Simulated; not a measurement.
## Geometry relaxation of ZnInGaO4 (part 1 of 2)

- system: ZnInGaO4 (R3m, 7 atoms in the cell)
- method: DFT, PBE, plane waves, PAW, no spin polarisation

The structure derives from a Materials Project entry. Some settings of this run were made unusual or wrong on purpose.

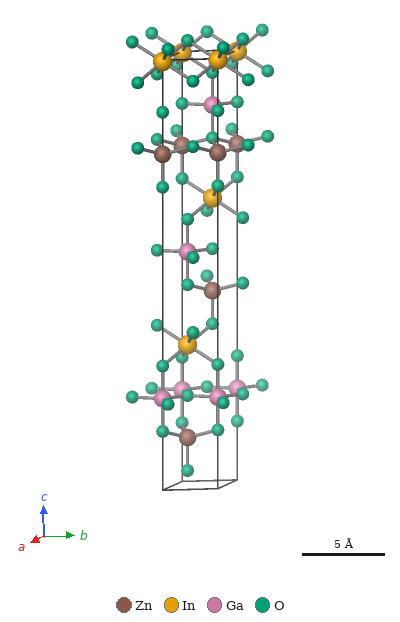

Fig. 1: The input geometry (ball-and-stick view of the cell 3 times as large as that of the calculation, set on its symmetry axes, seen slightly off an axis; bonded neighbours outside the cell are drawn too).

Input:
```yaml
crystal:
  lattice:
    - [1.7107083184, 0.9876779081, 8.8774966006]
    - [-1.7107083184, 0.9876779081, 8.8774966006]
    - [0.0, -1.9753558163, 8.8774966006]
  atoms:
    - { symbol: Zn, position: [0.2188015287, 0.2188015287, 0.2188015287] }
    - { symbol: In, position: [0.0032062817, 0.0032062817, 0.0032062817] }
    - { symbol: Ga, position: [0.7869749338, 0.7869749338, 0.7869749338] }
    - { symbol: O, position: [0.2954581679, 0.2954581679, 0.2954581679] }
    - { symbol: O, position: [0.7111984659, 0.7111984659, 0.7111984659] }
    - { symbol: O, position: [0.1210550802, 0.1210550802, 0.1210550802] }
    - { symbol: O, position: [0.8633065418, 0.8633065418, 0.8633065418] }
basis:
  ecutwfc: 420
kpoints:
  mp_grid: { grid: [12, 12, 12] }
hamiltonian:
  xc: pbe
scf:
  occupations: { method: gaussian, width: 0.02 }
  convergence: { dr2_threshold: 1.0e-14 }
  max_iter: 100
output:
  forces: true
  eigenvalues: true
  stress: true
relax:
  adjacent_minimum: "off"
  f_tol: 0.01
  max_steps: 30
  cell: { stress_tol: 0.1, fix: [volume] }
```

Run on 2 threads of Intel Xeon @ 2.70GHz, 189 GiB of memory available, shared host.

Launch command:
```bash
dft run input.yaml --threads 2 --pin off --max-ram 5120MiB --backend cpu --events-out ev --progress --plain --runs-dir out
```

Log:
```
The last accepted step is kept in [file] (removed where the run ends without a failure and the disk answers)
basis.fft_grid_basis auto: the FFT boxes are laid along the combinations [[1, 0, -1], [0, 1, -1], [0, 0, 1]] of the cell's own vectors, 3.421, 3.421 and 9.095 Å long. The dense box has 24×24×64 points. Along the cell's own vectors, as sized, it would have 64×64×64, 7.11 times as many. Of the 6 symmetry operations that the crystal satisfies within crystal.symmetry.tolerance (time reversal apart; of a slab, those that keep its plane) the dense box along the cell's own vectors carries 6, and the one as laid loses 4 of those. basis.fft_grid_basis: typed keeps the cell's own vectors: state it where this run's energies or levels are differenced outside the engine with another run's, or held beside a run that keeps those vectors.
Engine: dft, x86_64-unknown-linux-gnu
Pseudopotentials: kind: paw
Pseudopotential: Zn, paw, valence charge 12, recommended cutoff 420 eV (normal), Zn.paw
Pseudopotential: In, paw, valence charge 13, recommended cutoff 420 eV (normal), In.paw
Pseudopotential: Ga, paw, valence charge 13, recommended cutoff 420 eV (normal), Ga.paw
Pseudopotential: O, paw, valence charge 6, recommended cutoff 420 eV (normal), O.paw
Functional definition: PBE
  parameter kappa = 0.804
  parameter beta = 0.06672455060314922
  exchange = pbe_x(kappa = kappa, mu = beta*pi^2/3)
  correlation = pbe_c(beta = beta)
Crystal: 7 atoms, lattice volume = 89.998 Å³
Basis set: ecut = 420 eV, 1739 PW (Γ), FFT grids on a1−a3, a2−a3, a3, exchange–correlation on 48×48×128 points (8 copies of the dense FFT grid, shifted against one another)
Bands: 38, of which v1, the nominal top of the filled ones, is band 31 counted from 1 (30 counted from 0)
Symmetry: 6 space group operations
Space group: R3m (ITA 160), of the structure as read, at distance tolerance 4.5e-5 Å
k-points: 189 of 1728 (time reversal used)
Non-local potential: Zn, projectors of the file, l = 0: 2, l = 1: 2, l = 2: 3, l = 3: 1
Non-local potential: In, projectors of the file, l = 0: 2, l = 1: 2, l = 2: 2, l = 3: 2
Non-local potential: Ga, projectors of the file, l = 0: 2, l = 1: 2, l = 2: 3, l = 3: 1
Non-local potential: O, projectors of the file, l = 0: 2, l = 1: 2, l = 2: 1
PAW form: soft (Blöchl's): semilocal exchange-correlation on the pseudo side does not see the compensation charge
PAW one-centre angular grid: Zn, 590 points (default); XC on 64 Gauss nodes
PAW one-centre angular grid: In, 590 points (default); XC on 64 Gauss nodes
PAW one-centre angular grid: Ga, 590 points (default); XC on 64 Gauss nodes
PAW one-centre angular grid: O, 110 points (default); XC on 64 Gauss nodes
Initial density: superposition of atomic densities (neutral atoms: chi_scale 0, normalization atom), corrected by the library's trained network
Initial wavefunctions: pseudopotential atomic-orbital guess
Functional: x = pbe(κ = 0.804, μ = 0.2195149727645171), c = pbe(β = 0.06672455060314922)
SCF iter   1: F=—  HF=-14970.950227 eV  |F-HF|=—  |Δ(HF+E_count)|=         —  Δρ=1.95e-3  dr2=9.35e-3  ethr=1.77e-3  ⟨swp⟩=6.1  Hψ=27622  notcnv=0  defer=2
preconditioner: auto → Resta (q_TF=auto, 2.564 Å⁻¹)  ε∞=5.2  [insulator: Δε(μ)=0.927 eV  Ē_g=14.997 eV  σ=0.020 eV  W_gap=1.00  n_scr=30 (ndim 8)  ℏωp=30.8 eV  f_vac=0.059  D(μ)=0.00/eV (n_scr^D=0)  ε∞_Penn≈5.2]
SCF iter   2: F=—  HF=-14970.949938 eV  |F-HF|=—  |Δ(HF+E_count)|=   2.89e-4  Δρ=9.38e-4  dr2=2.47e-3  ethr=1.51e-5  ⟨swp⟩=2.1  Hψ=12531  notcnv=0  defer=331
SCF iter   3: F=—  HF=-14970.949627 eV  |F-HF|=—  |Δ(HF+E_count)|=   3.11e-4  Δρ=5.74e-4  dr2=6.60e-4  ethr=3.99e-6  ⟨swp⟩=2.0  Hψ=11056  notcnv=0  defer=331
SCF iter   4: F=—  HF=-14970.949494 eV  |F-HF|=—  |Δ(HF+E_count)|=   1.33e-4  Δρ=1.75e-4  dr2=2.71e-5  ethr=1.06e-6  ⟨swp⟩=2.2  Hψ=9967  notcnv=0  defer=331
SCF iter   5: F=—  HF=-14970.949505 eV  |F-HF|=—  |Δ(HF+E_count)|=   1.01e-5  Δρ=9.09e-5  dr2=7.64e-6  ethr=4.37e-8  ⟨swp⟩=2.0  Hψ=9938  notcnv=0  defer=331
SCF iter   6: F=—  HF=-14970.949504 eV  |F-HF|=—  |Δ(HF+E_count)|=   5.84e-7  Δρ=4.52e-5  dr2=1.71e-6  ethr=1.23e-8  ⟨swp⟩=2.0  Hψ=11728  notcnv=0  defer=331
SCF iter   7: F=—  HF=-14970.949505 eV  |F-HF|=—  |Δ(HF+E_count)|=   1.20e-6  Δρ=1.50e-5  dr2=2.27e-7  ethr=2.75e-9  ⟨swp⟩=2.0  Hψ=9986  notcnv=0  defer=331
SCF iter   8: F=—  HF=-14970.949505 eV  |F-HF|=—  |Δ(HF+E_count)|=   2.07e-7  Δρ=7.41e-6  dr2=4.56e-8  ethr=3.66e-10  ⟨swp⟩=2.0  Hψ=12555  notcnv=0  defer=331
SCF iter   9: F=—  HF=-14970.949505 eV  |F-HF|=—  |Δ(HF+E_count)|=   3.30e-8  Δρ=3.48e-6  dr2=9.30e-9  ethr=7.35e-11  ⟨swp⟩=2.0  Hψ=12308  notcnv=0  defer=331
SCF iter  10: F=—  HF=-14970.949505 eV  |F-HF|=—  |Δ(HF+E_count)|=   2.50e-9  Δρ=1.57e-6  dr2=1.96e-9  ethr=1.50e-11  ⟨swp⟩=2.0  Hψ=12703  notcnv=0  defer=331
SCF iter  11: F=—  HF=-14970.949505 eV  |F-HF|=—  |Δ(HF+E_count)|=  9.50e-10  Δρ=4.65e-7  dr2=2.05e-10  ethr=3.17e-12  ⟨swp⟩=2.0  Hψ=12697  notcnv=0  defer=331
SCF iter  12: F=—  HF=-14970.949505 eV  |F-HF|=—  |Δ(HF+E_count)|=  3.06e-10  Δρ=2.97e-7  dr2=6.43e-11  ethr=3.31e-13 (applied; sched 1.00e-12)  ⟨swp⟩=2.0  Hψ=12441  notcnv=0  defer=331
SCF iter  13: F=—  HF=-14970.949505 eV  |F-HF|=—  |Δ(HF+E_count)|=  2.55e-11  Δρ=9.41e-8  dr2=7.60e-12  ethr=1.04e-13 (applied; sched 1.00e-12)  ⟨swp⟩=2.0  Hψ=11984  notcnv=0  defer=331
SCF iter  14: F=—  HF=-14970.949505 eV  |F-HF|=—  |Δ(HF+E_count)|=  7.28e-12  Δρ=4.45e-8  dr2=1.70e-12  ethr=1.23e-14 (applied; sched 1.00e-12)  ⟨swp⟩=2.0  Hψ=11750  notcnv=0  defer=331
SCF iter  15: F=—  HF=-14970.949505 eV  |F-HF|=—  |Δ(HF+E_count)|=  1.82e-12  Δρ=2.29e-8  dr2=3.65e-13  ethr=2.74e-15 (applied; sched 1.00e-12)  ⟨swp⟩=2.0  Hψ=12329  notcnv=0  defer=331
SCF iter  16: F=—  HF=-14970.949505 eV  |F-HF|=—  |Δ(HF+E_count)|=  1.82e-12  Δρ=8.30e-9  dr2=7.23e-14  ethr=5.89e-16 (applied; sched 1.00e-12)  ⟨swp⟩=2.0  Hψ=11945  notcnv=0  defer=331
SCF iter  17: F=—  HF=-14970.949505 eV  |F-HF|=—  |Δ(HF+E_count)|=  7.28e-12  Δρ=6.59e-9  dr2=3.25e-14  ethr=1.17e-16 (applied; sched 1.00e-12)  ⟨swp⟩=2.0  Hψ=12442  notcnv=0  defer=331
SCF iter  18: F=-14970.949505 eV  HF=-14970.949505 eV  |F-HF|=0.00e0  |Δ(HF+E_count)|=  1.82e-12  Δρ=2.61e-9  dr2=5.34e-15  ethr=1.00e-12  ⟨swp⟩=6.3  Hψ=27475  notcnv=0
SCF 1 converged in 18 iterations: F = -14970.949505 eV  dr2 = 5.34e-15
  greatest PAW one-centre occupation: 0.997 electrons in one spin orbital (limit 2), on the Ga atom at site 2 (counted from 0), in its partial waves of l = 2
relax step   1: F+E_penalty+E_count = -14970.94950538 eV  Δ(F+E_penalty+E_count) = +0.000e0 eV  max|allowed force component| = 7.275e-2 eV/Å  Δτ_max = 0.0000 Å  P = -7.935 GPa  Ω = 89.998 Å³  fix = [volume]  reactions: volume -7.935 GPa  (18 SCF iters, accepted)
Initial density: handed on by an earlier stage of this run
Initial wavefunctions: those handed on with the density
iter 1 solved again at ethr=1.34e-7 eV; its pass at ethr=3.10e-3 eV (dr2=8.30e-5 eV) is discarded
SCF iter   1: F=—  HF=-14970.949867 eV  |F-HF|=—  |Δ(HF+E_count)|=         —  Δρ=4.88e-4  dr2=8.69e-5  ethr=1.34e-7  ⟨swp⟩=2.1  Hψ=28706  notcnv=0
preconditioner: auto → Resta (q_TF=auto, 2.564 Å⁻¹)  ε∞=5.2  [insulator: Δε(μ)=0.881 eV  Ē_g=14.992 eV  σ=0.020 eV  W_gap=1.00  n_scr=30 (ndim 8)  ℏωp=30.8 eV  f_vac=0.059  D(μ)=0.00/eV (n_scr^D=0)  ε∞_Penn≈5.2]
SCF iter   2: F=—  HF=-14970.949856 eV  |F-HF|=—  |Δ(HF+E_count)|=   1.05e-5  Δρ=2.28e-4  dr2=1.66e-5  ethr=1.34e-7  ⟨swp⟩=2.0  Hψ=8165  notcnv=0
SCF iter   3: F=—  HF=-14970.949854 eV  |F-HF|=—  |Δ(HF+E_count)|=   2.30e-6  Δρ=6.51e-5  dr2=2.84e-6  ethr=2.67e-8  ⟨swp⟩=3.0  Hψ=14681  notcnv=0
SCF iter   4: F=—  HF=-14970.949854 eV  |F-HF|=—  |Δ(HF+E_count)|=   2.25e-7  Δρ=1.97e-5  dr2=5.90e-7  ethr=4.59e-9  ⟨swp⟩=2.0  Hψ=12080  notcnv=0
SCF iter   5: F=—  HF=-14970.949854 eV  |F-HF|=—  |Δ(HF+E_count)|=   4.81e-8  Δρ=1.16e-5  dr2=1.18e-7  ethr=9.52e-10  ⟨swp⟩=2.0  Hψ=10128  notcnv=0
SCF iter   6: F=—  HF=-14970.949854 eV  |F-HF|=—  |Δ(HF+E_count)|=   6.40e-9  Δρ=4.39e-6  dr2=1.96e-8  ethr=1.90e-10  ⟨swp⟩=2.0  Hψ=12662  notcnv=0
SCF iter   7: F=—  HF=-14970.949854 eV  |F-HF|=—  |Δ(HF+E_count)|=   3.03e-9  Δρ=1.64e-6  dr2=2.89e-9  ethr=3.16e-11  ⟨swp⟩=2.0  Hψ=10842  notcnv=0
SCF iter   8: F=—  HF=-14970.949854 eV  |F-HF|=—  |Δ(HF+E_count)|=   2.38e-9  Δρ=1.38e-6  dr2=1.51e-9  ethr=4.67e-12  ⟨swp⟩=2.0  Hψ=12887  notcnv=0
SCF iter   9: F=—  HF=-14970.949854 eV  |F-HF|=—  |Δ(HF+E_count)|=  6.18e-11  Δρ=2.66e-7  dr2=6.67e-11  ethr=2.44e-12  ⟨swp⟩=2.0  Hψ=11277  notcnv=0
SCF iter  10: F=—  HF=-14970.949854 eV  |F-HF|=—  |Δ(HF+E_count)|=  9.64e-11  Δρ=2.42e-7  dr2=4.46e-11  ethr=1.08e-13 (applied; sched 1.00e-12)  ⟨swp⟩=2.0  Hψ=13041  notcnv=0
SCF iter  11: F=—  HF=-14970.949854 eV  |F-HF|=—  |Δ(HF+E_count)|=  5.46e-12  Δρ=9.09e-8  dr2=6.58e-12  ethr=7.19e-14 (applied; sched 1.00e-12)  ⟨swp⟩=2.0  Hψ=13041  notcnv=0
SCF iter  12: F=—  HF=-14970.949854 eV  |F-HF|=—  |Δ(HF+E_count)|=  5.46e-12  Δρ=1.96e-8  dr2=3.92e-13  ethr=1.06e-14 (applied; sched 1.00e-12)  ⟨swp⟩=2.0  Hψ=11933  notcnv=0
SCF iter  13: F=—  HF=-14970.949854 eV  |F-HF|=—  |Δ(HF+E_count)|=  1.82e-12  Δρ=1.25e-8  dr2=1.12e-13  ethr=6.33e-16 (applied; sched 1.00e-12)  ⟨swp⟩=2.0  Hψ=13041  notcnv=0
SCF iter  14: F=-14970.949854 eV  HF=-14970.949854 eV  |F-HF|=1.82e-12  |Δ(HF+E_count)|=    0.00e0  Δρ=3.71e-9  dr2=9.07e-15  ethr=1.00e-12  ⟨swp⟩=2.0  Hψ=26069  notcnv=0
SCF 2 converged in 14 iterations: F = -14970.949854 eV  dr2 = 9.07e-15
relax step   2: F+E_penalty+E_count = -14970.94985436 eV  Δ(F+E_penalty+E_count) = -3.490e-4 eV  max|allowed force component| = 2.882e-2 eV/Å  Δτ_max = 0.0040 Å  P = -7.899 GPa  Ω = 89.998 Å³  fix = [volume]  reactions: volume -7.899 GPa  (14 SCF iters, accepted)
iter 1 solved again at ethr=6.68e-8 eV; its pass at ethr=3.10e-3 eV (dr2=4.14e-5 eV) is discarded
SCF iter   1: F=—  HF=-14970.949956 eV  |F-HF|=—  |Δ(HF+E_count)|=         —  Δρ=2.68e-4  dr2=4.35e-5  ethr=6.68e-8  ⟨swp⟩=2.1  Hψ=31410  notcnv=0
preconditioner: auto → Resta (q_TF=auto, 2.564 Å⁻¹)  ε∞=5.2  [insulator: Δε(μ)=0.890 eV  Ē_g=14.993 eV  σ=0.020 eV  W_gap=1.00  n_scr=30 (ndim 8)  ℏωp=30.8 eV  f_vac=0.060  D(μ)=0.00/eV (n_scr^D=0)  ε∞_Penn≈5.2]
SCF iter   2: F=—  HF=-14970.949956 eV  |F-HF|=—  |Δ(HF+E_count)|=   2.63e-7  Δρ=1.21e-4  dr2=8.13e-6  ethr=6.68e-8  ⟨swp⟩=2.4  Hψ=11732  notcnv=0
SCF iter   3: F=—  HF=-14970.949954 eV  |F-HF|=—  |Δ(HF+E_count)|=   1.76e-6  Δρ=4.93e-5  dr2=2.10e-6  ethr=1.31e-8  ⟨swp⟩=2.0  Hψ=11145  notcnv=0
SCF iter   4: F=—  HF=-14970.949953 eV  |F-HF|=—  |Δ(HF+E_count)|=   8.67e-7  Δρ=1.36e-5  dr2=3.30e-7  ethr=3.39e-9  ⟨swp⟩=2.0  Hψ=9240  notcnv=0
SCF iter   5: F=—  HF=-14970.949953 eV  |F-HF|=—  |Δ(HF+E_count)|=   2.53e-9  Δρ=8.41e-6  dr2=6.89e-8  ethr=5.32e-10  ⟨swp⟩=2.1  Hψ=11029  notcnv=0
SCF iter   6: F=—  HF=-14970.949953 eV  |F-HF|=—  |Δ(HF+E_count)|=   1.16e-8  Δρ=2.88e-6  dr2=8.69e-9  ethr=1.11e-10  ⟨swp⟩=2.0  Hψ=12624  notcnv=0
SCF iter   7: F=—  HF=-14970.949953 eV  |F-HF|=—  |Δ(HF+E_count)|=   2.52e-9  Δρ=1.71e-6  dr2=2.46e-9  ethr=1.40e-11  ⟨swp⟩=2.0  Hψ=11218  notcnv=0
SCF iter   8: F=—  HF=-14970.949953 eV  |F-HF|=—  |Δ(HF+E_count)|=  3.53e-10  Δρ=7.94e-7  dr2=5.35e-10  ethr=3.98e-12  ⟨swp⟩=2.0  Hψ=12823  notcnv=0
SCF iter   9: F=—  HF=-14970.949953 eV  |F-HF|=—  |Δ(HF+E_count)|=  6.55e-11  Δρ=2.08e-7  dr2=5.39e-11  ethr=8.62e-13 (applied; sched 1.00e-12)  ⟨swp⟩=2.6  Hψ=11796  notcnv=0
SCF iter  10: F=—  HF=-14970.949953 eV  |F-HF|=—  |Δ(HF+E_count)|=  6.00e-11  Δρ=2.17e-7  dr2=3.39e-11  ethr=8.69e-14 (applied; sched 1.00e-12)  ⟨swp⟩=2.0  Hψ=12852  notcnv=0
SCF iter  11: F=—  HF=-14970.949953 eV  |F-HF|=—  |Δ(HF+E_count)|=  5.46e-12  Δρ=4.66e-8  dr2=2.00e-12  ethr=5.47e-14 (applied; sched 1.00e-12)  ⟨swp⟩=2.1  Hψ=10314  notcnv=0
SCF iter  12: F=—  HF=-14970.949953 eV  |F-HF|=—  |Δ(HF+E_count)|=  7.28e-12  Δρ=2.39e-8  dr2=4.77e-13  ethr=3.23e-15 (applied; sched 1.00e-12)  ⟨swp⟩=2.0  Hψ=11584  notcnv=0
SCF iter  13: F=—  HF=-14970.949953 eV  |F-HF|=—  |Δ(HF+E_count)|=  3.64e-12  Δρ=8.94e-9  dr2=6.87e-14  ethr=7.69e-16 (applied; sched 1.00e-12)  ⟨swp⟩=2.0  Hψ=11098  notcnv=0
SCF iter  14: F=—  HF=-14970.949953 eV  |F-HF|=—  |Δ(HF+E_count)|=  3.64e-12  Δρ=3.49e-9  dr2=1.10e-14  ethr=1.11e-16 (applied; sched 1.00e-12)  ⟨swp⟩=2.0  Hψ=10419  notcnv=0
SCF iter  15: F=-14970.949953 eV  HF=-14970.949953 eV  |F-HF|=3.64e-12  |Δ(HF+E_count)|=    0.00e0  Δρ=1.43e-9  dr2=1.57e-15  ethr=1.00e-12  ⟨swp⟩=3.0  Hψ=19636  notcnv=0
SCF 3 converged in 15 iterations: F = -14970.949953 eV  dr2 = 1.57e-15
```

The run behind this (7 atoms in its input) needed 3.5 min of wall time on 2 threads of Intel Xeon at 2.7 GHz. The machine was shared, so the time is rough. The program was a development build.
